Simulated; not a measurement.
# Mending a single-point calculation on Al

System: Al (1 atom in the cell).
Method of the first run: DFT, PBE, plane waves, PAW, Ueff = 20 eV on Al p, no spin polarisation.

The structure derives from a Materials Project entry. Some settings of this run were made unusual or wrong on purpose. Text and figures count atoms from 1; the logs count them from 0 in places.

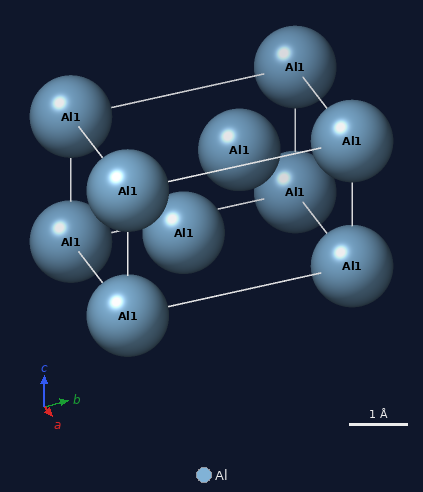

Fig. 1: The structure as given in the input (spheres-only view of the cell 3 times as large as that of the calculation, set on its symmetry axes, seen slightly off an axis; atoms are numbered from 1 in the order of the input).

### The input, the first run
```yaml
crystal:
  lattice:
    - [-1.9883930088, 1.6378556395, 1.6378556395]
    - [1.6378556395, -1.9883930088, 1.6378556395]
    - [1.6378556395, 1.6378556395, -1.9883930088]
  atoms:
    - { symbol: Al, position: [0.0, 0.0, 0.0] }
basis:
  ecutwfc: 420
kpoints:
  mp_grid: { grid: [28, 28, 28] }
hamiltonian:
  xc: pbe
  hubbard: { sites: [{ species: Al, l: p, u_eff: 20.0 }] }
scf:
  occupations: { method: gaussian, width: 0.15 }
  max_iter: 100
output:
  forces: true
  eigenvalues: true
  stress: true
```

Launched with:
```bash
dft run input.yaml --threads 1 --pin off --max-ram 2560MiB --backend cpu --events-out ev --progress --plain --runs-dir out
```

Hardware: 1 thread of Intel Xeon @ 2.50GHz (Skylake/Cascade Lake), 32 GiB of memory available, shared host.

### Output, shortened to warnings, some set-up lines, iterations and results (the first run)
```
Basis set: ecut = 420 eV, 321 PW (Γ), exchange–correlation on 48×48×48 points (8 copies of the dense FFT grid, shifted against one another)
Symmetry: 12 space group operations
k-points: 2045 of 21952
Initial density: superposition of atomic densities (chi_scale 0.1, normalization cell)
[...]
SCF iter   1: F=—  HF=-523.477976 eV  |F-HF|=—  |Δ(HF+E_count)|=         —  Δρ=1.09e-2  dr2=1.60e-2  ethr=4.88e-4  ⟨swp⟩=1.0  Hψ=142263  notcnv=0
SCF iter   2: F=—  HF=-523.780256 eV  |F-HF|=—  |Δ(HF+E_count)|=   3.02e-1  Δρ=1.08e-2  dr2=1.82e-2  ethr=4.47e-4  ⟨swp⟩=2.1  Hψ=24241  notcnv=0  defer=1
SCF iter   3: F=—  HF=-524.214608 eV  |F-HF|=—  |Δ(HF+E_count)|=   4.34e-1  Δρ=9.68e-3  dr2=1.65e-2  ethr=4.47e-4  ⟨swp⟩=2.8  Hψ=30580  notcnv=0  defer=6
SCF iter   4: F=—  HF=-524.488998 eV  |F-HF|=—  |Δ(HF+E_count)|=   2.74e-1  Δρ=2.30e-3  dr2=8.94e-4  ethr=4.47e-4  ⟨swp⟩=3.1  Hψ=31530  notcnv=0  defer=22
SCF iter   5: F=—  HF=-524.531227 eV  |F-HF|=—  |Δ(HF+E_count)|=   4.22e-2  Δρ=1.20e-3  dr2=2.16e-4  ethr=2.49e-5  ⟨swp⟩=2.7  Hψ=31302  notcnv=0  defer=54
SCF iter   6: F=—  HF=-524.531409 eV  |F-HF|=—  |Δ(HF+E_count)|=   1.82e-4  Δρ=8.30e-4  dr2=1.27e-4  ethr=6.04e-6  ⟨swp⟩=2.5  Hψ=23520  notcnv=0  defer=60
SCF iter   7: F=—  HF=-524.532181 eV  |F-HF|=—  |Δ(HF+E_count)|=   7.72e-4  Δρ=2.53e-4  dr2=1.10e-5  ethr=3.54e-6  ⟨swp⟩=2.0  Hψ=16173  notcnv=0  defer=58
SCF iter   8: F=—  HF=-524.532337 eV  |F-HF|=—  |Δ(HF+E_count)|=   1.56e-4  Δρ=7.88e-5  dr2=1.11e-6  ethr=3.06e-7  ⟨swp⟩=2.5  Hψ=16397  notcnv=0  defer=57
SCF iter   9: F=—  HF=-524.532352 eV  |F-HF|=—  |Δ(HF+E_count)|=   1.50e-5  Δρ=1.80e-5  dr2=5.98e-8  ethr=2.79e-9  ⟨swp⟩=4.4  Hψ=73800  notcnv=0
SCF iter  10: F=-524.532353 eV  HF=-524.532353 eV  |F-HF|=2.53e-9  |Δ(HF+E_count)|=   6.02e-7  Δρ=2.05e-6  dr2=7.77e-10  ethr=1.67e-9  ⟨swp⟩=5.0  Hψ=55372  notcnv=0
SCF 1 converged in 10 iterations: F = -524.532353 eV  dr2 = 7.77e-10
SCF converged after 10 iterations
Free energy (F): -524.532353 eV
Harris-Foulkes:  -524.532353 eV  (|F-HF|=2.53e-9)
Internal energy: -524.527067 eV  (E = F + TS)
E sigma→0 (E₀):  -524.529710 eV
Entropy (-TS):   -0.005286 eV (-5.286 meV/atom)
Fermi energy:    11.822534 eV
--- Per-component energies (eV) ---
  E_band       = 15.840377
  E_kinetic    = 26.794243
  E_local      = 4.166579  (includes V_loc(G=0)·N_el)
  E_nonlocal   = 13.595602
  E_hartree    = 1.129442
  E_xc         = -40.405772
  E_vxc        = -29.622111  (∫ρ·V_xc dr)
  E_hubbard    = 9.647929  (on-site DFT+U / exact-exchange correction)
  E_vhub       = 3.122967  (the Hubbard potential's part of the band-sum identity)
  E_paw        = -468.197522  (= ΣΔE_a)
  E_vpaw       = -4.475739  (= ΣTr[D̂ρ^β])
  E_aug_tail   = -0.000002  (compensation charges beyond the density's cutoff)
  E_ewald      = -71.257565
  E_smearing   = -0.005286  (= −TS)
  E_closure    = -0.000000  (closes the sum)
  Σ components = -524.532353   (vs F -524.532353, Δ=0.00e0)
--- Forces (eV/Å), atoms counted from 1 ---
  atom   1  Al    -0.00000000     0.00000000     0.00000000
  max |Σ_I F_I| component: 5.14e-33 eV/Å
--- Stress (GPa, compression-positive) ---
       56.757021      34.469742      34.469742
       34.469742      56.757021      34.469742
       34.469742      34.469742      56.757021
  P = ⅓ Tr σ = 56.7570 GPa (567.570 kbar)
Occupation matrices written to [file]
```

**What should be changed in this input?**

The input was spoiled on purpose: an enormous or negative U (`hamiltonian.hubbard`). Such a U lies far outside the physical range. The run converged all the same; its numbers are those of the faulty input and shouldn't be used.

A run of the same system that converges differs from this input as follows (lines with − go, lines with + come):
```diff
-  hubbard: { sites: [{ species: Al, l: p, u_eff: 20.0 }] }
-  max_iter: 100
```

### Output, shortened to warnings, some set-up lines, iterations and results (the second run)
```
Basis set: ecut = 420 eV, 321 PW (Γ), exchange–correlation on 48×48×48 points (8 copies of the dense FFT grid, shifted against one another)
Symmetry: 12 space group operations
k-points: 2045 of 21952
Initial density: superposition of atomic densities (neutral atoms: chi_scale 0, normalization atom), corrected by the library's trained network
[...]
SCF iter   1: F=—  HF=-536.765547 eV  |F-HF|=—  |Δ(HF+E_count)|=         —  Δρ=1.67e-3  dr2=4.22e-4  ethr=1.77e-3  ⟨swp⟩=4.9  Hψ=112375  notcnv=0
SCF iter   2: F=—  HF=-536.765557 eV  |F-HF|=—  |Δ(HF+E_count)|=   1.07e-5  Δρ=8.27e-4  dr2=9.93e-5  ethr=1.41e-5  ⟨swp⟩=1.0  Hψ=28727  notcnv=0
SCF iter   3: F=—  HF=-536.765568 eV  |F-HF|=—  |Δ(HF+E_count)|=   1.06e-5  Δρ=1.49e-4  dr2=4.03e-6  ethr=3.31e-6  ⟨swp⟩=1.5  Hψ=12550  notcnv=0
SCF iter   4: F=—  HF=-536.765567 eV  |F-HF|=—  |Δ(HF+E_count)|=   1.16e-6  Δρ=3.14e-5  dr2=1.90e-7  ethr=1.34e-7  ⟨swp⟩=1.5  Hψ=12725  notcnv=0
SCF iter   5: F=-536.765567 eV  HF=-536.765567 eV  |F-HF|=1.96e-9  |Δ(HF+E_count)|=   4.84e-8  Δρ=5.61e-6  dr2=5.91e-9  ethr=6.32e-9  ⟨swp⟩=1.1  Hψ=11602  notcnv=0
SCF iter   6: F=-536.765567 eV  HF=-536.765567 eV  |F-HF|=6.14e-12  |Δ(HF+E_count)|=   1.06e-9  Δρ=4.28e-7  dr2=2.09e-11  ethr=1.97e-10  ⟨swp⟩=2.4  Hψ=42419  notcnv=0
SCF 1 converged in 6 iterations: F = -536.765567 eV  dr2 = 2.09e-11
SCF converged after 6 iterations
Free energy (F): -536.765567 eV
Harris-Foulkes:  -536.765567 eV  (|F-HF|=6.14e-12)
Internal energy: -536.760457 eV  (E = F + TS)
E sigma→0 (E₀):  -536.763012 eV
Entropy (-TS):   -0.005110 eV (-5.110 meV/atom)
Fermi energy:    7.561949 eV
--- Per-component energies (eV) ---
  E_band       = 9.552058
  E_kinetic    = 23.480943
  E_local      = 6.560471  (includes V_loc(G=0)·N_el)
  E_nonlocal   = 11.609276
  E_hartree    = 0.544971
  E_xc         = -39.900881
  E_vxc        = -29.109019  (∫ρ·V_xc dr)
  E_paw        = -467.797670  (= ΣΔE_a)
  E_vpaw       = -4.079549  (= ΣTr[D̂ρ^β])
  E_aug_tail   = -0.000002  (compensation charges beyond the density's cutoff)
  E_ewald      = -71.257565
  E_smearing   = -0.005110  (= −TS)
  E_closure    = 0.000000  (closes the sum)
  Σ components = -536.765567   (vs F -536.765567, Δ=0.00e0)
--- Forces (eV/Å), atoms counted from 1 ---
  atom   1  Al    -0.00000000     0.00000000    -0.00000000
  max |Σ_I F_I| component: 1.03e-32 eV/Å
--- Stress (GPa, compression-positive) ---
       18.527603      23.175583      23.175583
       23.175583      18.527603      23.175583
       23.175583      23.175583      18.527603
  P = ⅓ Tr σ = 18.5276 GPa (185.276 kbar)
```

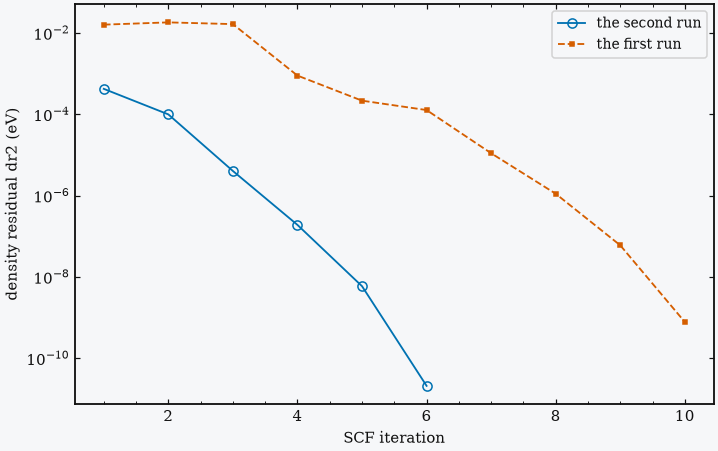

Fig. 2: Convergence of the two runs: density residual dr2 against the SCF iteration. The second run takes 6 iterations in all, and the first run takes 10.

### The two runs side by side

| quantity | the first run | the second run |
| --- | --- | --- |
| outcome | converged | converged |
| free energy per atom (eV) | −524.5324 | −536.7656 |
| energy per atom, smearing taken to zero (eV) | −524.5297 | −536.7630 |
| gap on the mesh (eV) | 0.00 | 0.00 |
| pressure (GPa) | 56.76 | 18.53 |
| largest force (eV/Å) | 0.000 | 0.000 |
| SCF iterations | 10 | 6 |
| irreducible k-points | 2045 | 2045 |
| plane waves at Γ | 321 | 321 |
| wall time (shared host) | 35 s | 15 s |

The total energies belong to different models, so their difference says nothing on which is more stable or more accurate. The pressure goes from 56.76 to 18.53 GPa. The SCF takes 6 iterations against 10. On the same kind of shared host the second run took about 0.42 times as long. The two runs start from different initial densities, which also moves the count.

Notes on the second run: The cell is under a pressure of 18.5 GPa at this level, so it is not at its volume of zero pressure.
